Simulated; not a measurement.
```
Ni Si
1.0
     4.50369    0.00000    0.00000
     0.00000    4.50369    0.00000
     0.00000    0.00000    4.50369
Ni Si
4 4
Cartesian
  0.6733 0.6733 0.6733
  2.9251 1.5785 3.8304
  3.8304 2.9251 1.5785
  1.5785 3.8304 2.9251
  3.8139 3.8139 3.8139
  1.5620 2.9417 0.6898
  0.6898 1.5620 2.9417
  2.9417 0.6898 1.5620
```

Space group P2₁3; a cell that goes back to a database of computed crystals (as listed there, or changed since), not necessarily the ambient phase; the program warned that a starting moment wasn't kept; spin-polarised, but the moments vanished.

Level of theory: Kohn-Sham DFT of a periodic cell, PBE, built-in PAW.

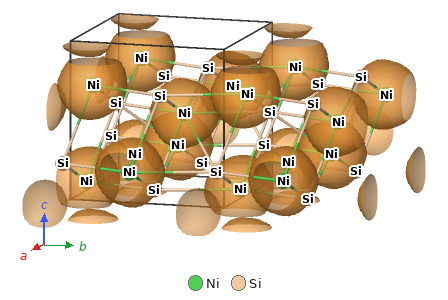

SiNi. Isosurface of the valence electron density at 0.5 e/Å³ (orange), seen slightly off an axis. Sticks mark near contacts.

Core electrons are frozen (PAW), and the valence fields are smoothed inside the atomic spheres.

Question: Which contacts does the surface bridge?

Answer: At this value the density breaks into separate islands; it holds about 70 % of the electrons treated as valence (semicore included). It bridges none of the near contacts. It is pinched off along the shortest Si–Ni (2.36 Å) and Si–Ni (2.41 Å) contacts. On the grid the lowest density along these lines, outside the cores, is 0.42 e/Å³ (Si–Ni, 2.36 Å) and 0.4 e/Å³ (Si–Ni, 2.41 Å).

The PBE single point behind this (8 atoms in its input) took 22 s of wall time on 4 threads of Arm Neoverse N1, with a peak memory of 0.51 GiB. Launch command: `dft run input.yaml --threads 4 --pin off --max-ram 11264MiB --backend cpu --events-out ev --progress --plain --runs-dir out`. The host was shared, so the time is rough. The program was a development build.
